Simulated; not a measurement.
# Ti: single-point calculation

Ti (Im-3m, 1 atom in the cell), computed with DFT, PBE, paw_fr, spin-orbit coupling, PAW set soft_1.

The structure derives from an entry of the Crystallography Open Database.

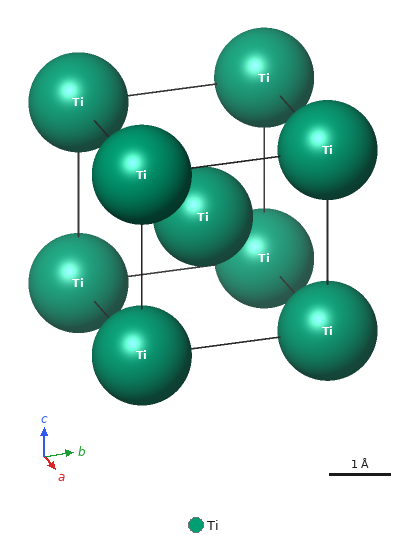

Figure 1. The input geometry (spheres-only view of the cell 2 times as large as that of the calculation, set on its symmetry axes, seen at an oblique angle). An atom can appear more than once, as a periodic image.

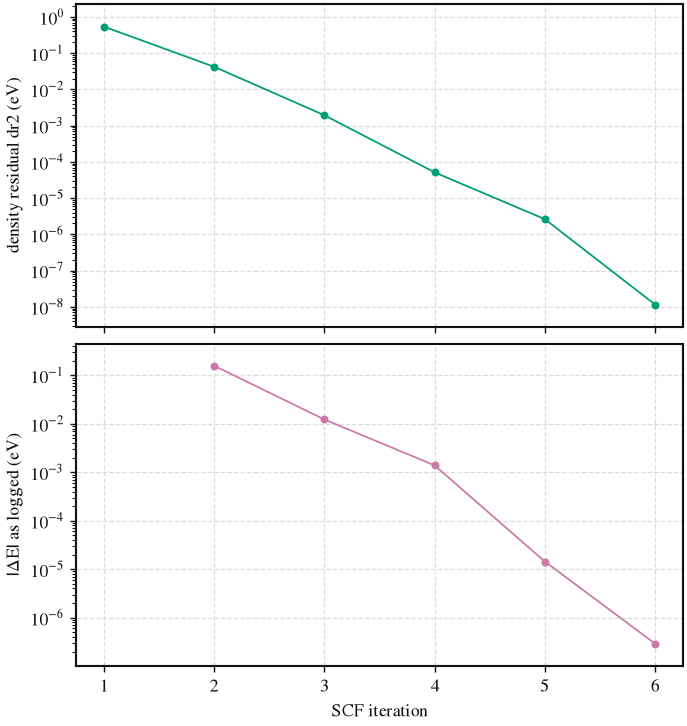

Figure 2. Convergence of the self-consistent field: density residual dr2 and size of the energy change against the SCF iteration. The residual falls at every step.

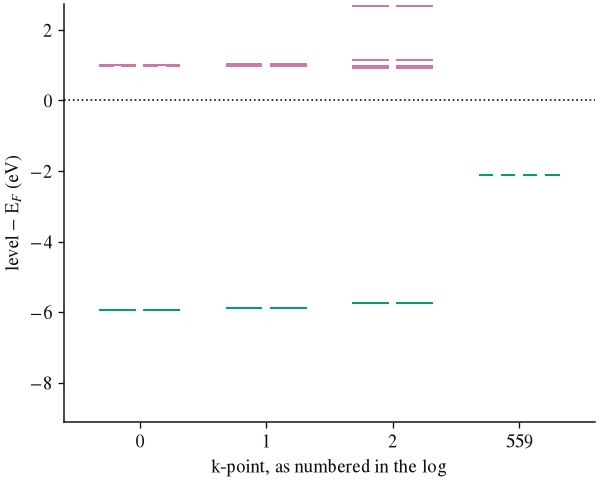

Figure 3. Kohn–Sham levels near the Fermi level (dotted) at the few k-points that the log prints; levels within 0.02 eV of each other stand side by side. The system is metallic on the full mesh.

The input and output of the run follow.

### Input file
```yaml
crystal:
  lattice:
    - [-1.6276679631, 1.6276679631, 1.6276679631]
    - [1.6276679631, -1.6276679631, 1.6276679631]
    - [1.6276679631, 1.6276679631, -1.6276679631]
  atoms:
    - { symbol: Ti, position: [0.0, 0.0, 0.0] }
basis:
  ecutwfc: 420
kpoints:
  mp_grid: { grid: [27, 27, 27] }
hamiltonian:
  xc: pbe
  pseudopotentials: { kind: paw_fr, paw: { folder: soft_1 } }
scf:
  occupations: { method: gaussian, width: 0.1 }
output:
  forces: true
  eigenvalues: true
  stress: true
magnetization:
  noncollinear: true
  spin_orbit: true
```

Launched with:
```bash
dft run input.yaml --threads 4 --pin off --max-ram 12288MiB --backend cpu --events-out ev --progress --plain --runs-dir out
```

### Log
```
Engine: dft, aarch64-unknown-linux-gnu
Pseudopotentials: kind: paw_fr
Pseudopotential: Ti, paw, valence charge 12, recommended cutoff 420 eV (normal), [file]
Functional definition: PBE
  parameter kappa = 0.804
  parameter beta = 0.06672455060314922
  exchange = pbe_x(kappa = kappa, mu = beta*pi^2/3)
  correlation = pbe_c(beta = beta)
non-collinear run that drives no moment, with spin-orbit: no starting moment large enough to seed its density (crystal.atoms[].spin), no starting occupations that ask for one, no magnetisation constraint and no magnetic field, so the semilocal B_xc is pinned to zero
Crystal: 1 atoms, lattice volume = 17.249 Å³
Basis set: ecut = 420 eV, 321 PW (Γ), exchange–correlation on 40×40×40 points (8 copies of the dense FFT grid, shifted against one another)
Bands: 20, of which v1, the nominal top of the filled ones, is band 12 counted from 1 (11 counted from 0)
Symmetry: 48 space group operations + 48 with time reversal
Magnetic group: BNS 229.141 (UNI 1643), of the structure as read, at distance tolerance 2.6e-5 Å
k-points: 560 of 19683
Projection manifold: j_resolved (fully-relativistic pseudo-atomic orbitals)
Non-local potential: Ti, projectors of the file, resolved by j, l = 0: 3, l = 1: 4, l = 2: 6, l = 3: 2
PAW form: soft (Blöchl's): semilocal exchange-correlation on the pseudo side does not see the compensation charge
PAW one-centre angular grid: Ti, 590 points (default); XC on 96 Gauss nodes
Initial density: superposition of atomic densities (chi_scale 0.1, normalization cell)
Initial wavefunctions: pseudopotential atomic-orbital guess
Functional: x = pbe(κ = 0.804, μ = 0.2195149727645171), c = pbe(β = 0.06672455060314922)
SCF iter   1: F=—  HF=-2499.804604 eV  |F-HF|=—  |Δ(HF+E_count)|=         —  Δρ=5.36e-2  dr2=5.40e-1  dr2_m=0.00e0 (ungated)  ethr=3.10e-3  |M|=0.00e0 ∫|m|=0.00e0 μB  |m|>n=0.0e0 m-floor=0.0e0 τ_xc=0.0e0  β_m=0.30  ⟨swp⟩=6.4  Hψ=30555  notcnv=0  defer=48
preconditioner: auto → none  [metal: Δε(μ)=0.002 eV  Ē_g=4.512 eV  σ=0.100 eV  W_gap=0.01  n_scr=0 (ndim 8)  ℏωp=17.9 eV  f_vac=0.000  D(μ)=2.24/eV (n_scr^D=42)]
SCF iter   2: F=—  HF=-2499.646514 eV  |F-HF|=—  |Δ(HF+E_count)|=   1.58e-1  Δρ=1.44e-2  dr2=4.21e-2  dr2_m=0.00e0 (ungated)  ethr=3.10e-3  |M|=0.00e0 ∫|m|=0.00e0 μB  |m|>n=0.0e0 m-floor=0.0e0 τ_xc=0.0e0  β_m=0.35  ⟨swp⟩=2.9  Hψ=11306  notcnv=0  defer=1420
SCF iter   3: F=—  HF=-2499.634242 eV  |F-HF|=—  |Δ(HF+E_count)|=   1.23e-2  Δρ=4.71e-3  dr2=1.94e-3  dr2_m=0.00e0 (ungated)  ethr=3.51e-4  |M|=0.00e0 ∫|m|=0.00e0 μB  |m|>n=0.0e0 m-floor=0.0e0 τ_xc=0.0e0  β_m=0.62  ⟨swp⟩=2.3  Hψ=7982  notcnv=0  defer=1420
SCF iter   4: F=—  HF=-2499.632856 eV  |F-HF|=—  |Δ(HF+E_count)|=   1.39e-3  Δρ=5.81e-4  dr2=5.15e-5  dr2_m=0.00e0 (ungated)  ethr=1.62e-5  |M|=0.00e0 ∫|m|=0.00e0 μB  |m|>n=0.0e0 m-floor=0.0e0 τ_xc=0.0e0  β_m=0.74  ⟨swp⟩=3.0  Hψ=9700  notcnv=0  defer=1420
SCF iter   5: F=—  HF=-2499.632842 eV  |F-HF|=—  |Δ(HF+E_count)|=   1.44e-5  Δρ=1.36e-4  dr2=2.63e-6  dr2_m=0.00e0 (ungated)  ethr=4.29e-7  |M|=0.00e0 ∫|m|=0.00e0 μB  |m|>n=0.0e0 m-floor=0.0e0 τ_xc=0.0e0  β_m=0.87  ⟨swp⟩=2.2  Hψ=8567  notcnv=0  defer=1420
SCF iter   6: F=-2499.632841 eV  HF=-2499.632841 eV  |F-HF|=8.95e-10  |Δ(HF+E_count)|=   2.91e-7  Δρ=9.84e-6  dr2=1.16e-8  dr2_m=0.00e0 (ungated)  ethr=8.33e-10  |M|=0.00e0 ∫|m|=0.00e0 μB  |m|>n=0.0e0 m-floor=0.0e0 τ_xc=0.0e0  ⟨swp⟩=6.0  Hψ=25551  notcnv=0
SCF 1 converged in 6 iterations: F = -2499.632841 eV  dr2 = 1.16e-8
  greatest PAW one-centre occupation: 0.999 electrons in one spin orbital (limit 2), on the Ti atom at site 0 (counted from 0), in its partial waves of l = 0
SCF converged after 6 iterations
Magnetization: |M| = 0.0000 μB,  M = (+0.0000, +0.0000, +0.0000) μB
Absolute magnetization: 0.0000 μB (∫|m|)
  site 0: m = (+0.0000, +0.0000, +0.0000) μB, |m| = 0.0000 μB  (R = 1.16 Å)
Free energy (F): -2499.632841 eV
Harris-Foulkes:  -2499.632841 eV  (|F-HF|=8.95e-10)
Internal energy: -2499.621816 eV  (E = F + TS)
E sigma→0 (E₀):  -2499.627329 eV
Entropy (-TS):   -0.011026 eV (-11.026 meV/atom)
Fermi energy:    13.144883 eV
--- Per-component energies (eV) ---
  E_band       = -156.396933
  E_kinetic    = 281.514943
  E_local      = -869.607985  (includes V_loc(G=0)·N_el)
  E_nonlocal   = 60.827365
  E_hartree    = 345.232768
  E_xc         = -116.126326
  E_vxc        = -145.416560  (∫ρ·V_xc dr)
  E_paw        = -1042.422567  (= ΣΔE_a)
  E_vpaw       = -174.176213  (= ΣTr[D̂ρ^β])
  E_aug_tail   = -0.000076  (compensation charges beyond the density's cutoff)
  E_ewald      = -1159.039937
  E_smearing   = -0.011026  (= −TS)
  E_closure    = -0.000000  (closes the sum)
  Σ components = -2499.632841   (vs F -2499.632841, Δ=0.00e0)
--- Forces (eV/Å), atoms counted from 1 ---
  atom   1  Ti    -0.00000000    -0.00000000     0.00000000
  max |Σ_I F_I| component: 1.13e-32 eV/Å
--- Stress (GPa, compression-positive) ---
       -0.016317      -0.000000      -0.000000
       -0.000000      -0.016317       0.000000
       -0.000000      -0.000000      -0.016317
  P = ⅓ Tr σ = -0.0163 GPa (-0.163 kbar)
--- Band table (eV; the first three rows and the last of 560) ---
  k-point 0: bands = ["-43.3261", "-43.3261", "-19.6423", "-19.6423", "-18.9728", "-18.9728", "-18.9728", "-18.9728", "7.2046", "7.2046", "14.1331", "14.1331", "14.1331", "14.1331", "14.1607", "14.1607", "15.9201", "15.9201", "15.9201", "15.9201"]
  k-point 1: bands = ["-43.3243", "-43.3243", "-19.6464", "-19.6464", "-18.9800", "-18.9800", "-18.9742", "-18.9742", "7.2520", "7.2520", "14.1160", "14.1160", "14.1371", "14.1371", "14.1811", "14.1811", "15.8932", "15.8932", "15.9213", "15.9213"]
  k-point 2: bands = ["-43.3189", "-43.3189", "-19.6588", "-19.6588", "-19.0011", "-19.0011", "-18.9783", "-18.9783", "7.3926", "7.3926", "14.0547", "14.0547", "14.1173", "14.1173", "14.2813", "14.2813", "15.8213", "15.8213", "15.9256", "15.9256"]
  k-point 559: bands = ["-43.0951", "-43.0951", "-20.0984", "-20.0984", "-19.4547", "-19.4547", "-19.4535", "-19.4535", "11.0258", "11.0258", "11.0270", "11.0270", "17.0467", "17.0467", "17.0629", "17.0629", "17.1051", "17.1051", "21.4403", "21.4403"]
```

### Key numbers

| quantity | value |
| --- | --- |
| outcome | converged |
| space group (tolerance 0.01 Å) | Im-3m (229) |
| electrons treated | 12 |
| free energy | −2499.6328 eV |
| Fermi energy | 13.145 eV |
| gap on the k-point mesh | none (metallic) |
| net moment of the cell | 0.00 μB |
| integrated absolute moment | 0.00 μB |
| pressure | −0.02 GPa |
| largest force (length of the vector) | under 0.001 eV/Å |
| hardware | 4 threads of Arm Neoverse N1, 24 GiB of memory available, shared host |
| wall time | 10 s (CPU time 39 s) |
| peak memory | 0.63 GiB |

### Remarks

Settings noted for this run: hamiltonian.pseudopotentials set to {"kind": "paw_fr"}; magnetization set to {"noncollinear": true, "spin_orbit": true}; kpoints.mp_grid.grid set to [27, 27, 27] (from [18, 18, 18]). The electronic state found may not be the lowest one.
